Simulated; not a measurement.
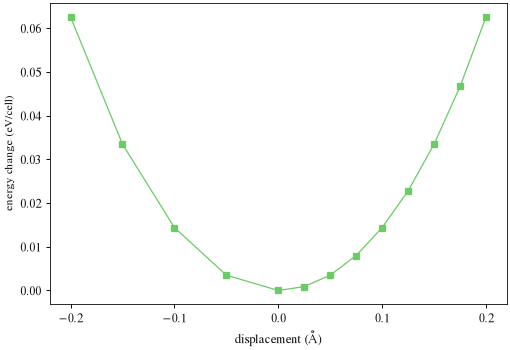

Caption: Energy change against displacement for MgS, space group Fm-3m (No. 225).

The points at displacement −0.15, −0.05, 0.1 and 0.2 follow from computed ones by symmetry.

The energy rises on both sides of the starting structure, which is therefore the lowest of these points. The energy change is 0.0626 eV/cell at displacement −0.200 Å and 0.0626 eV/cell at 0.200 Å; the lowest computed point is at displacement 0.000 Å (0.0000 eV/cell), in a single well. The harmonic force constant k (E = k x²/2 near the start) is 2.79 eV/Å².

Computed with an electronic-structure code: all atoms of one element of a crystal moved along a line, all else fixed, by plane-wave density functional theory with PAW datasets, free energies less that of the undisturbed cell; scalar-relativistic. Level: PBEsol, no spin polarisation.

- wave cutoff: 420 eV
- k mesh: 8×8×8
- occupations: Gaussian
- smearing width: 0.05 eV
- k shift: (0, 0, 0) (mesh steps)
- start: as given
- moved element: S
- direction: (0, 0, −1) (Cartesian unit vector)

The given structure:
```xyz
2
Lattice="0.0000 2.6016 2.6016 2.6016 0.0000 2.6016 2.6016 2.6016 0.0000" Properties=species:S:1:pos:R:3 pbc="T T T"
Mg    0.0000    0.0000    0.0000
S     2.6016    2.6016    2.6016
```

Note: reference crystal is not relaxed.

Cost: 9 of the runs behind this (PBEsol single point; inputs of 2 atoms) took 1.6 to 5.2 s of wall time each (median 3.7 s), on one thread of Arm Neoverse N1. Launch command: `dft run input.yaml --threads 1 --pin off --max-ram 2560MiB --backend cpu --events-out ev --progress --plain --runs-dir out`. The hosts were shared, so the times are rough. The program was a development build.
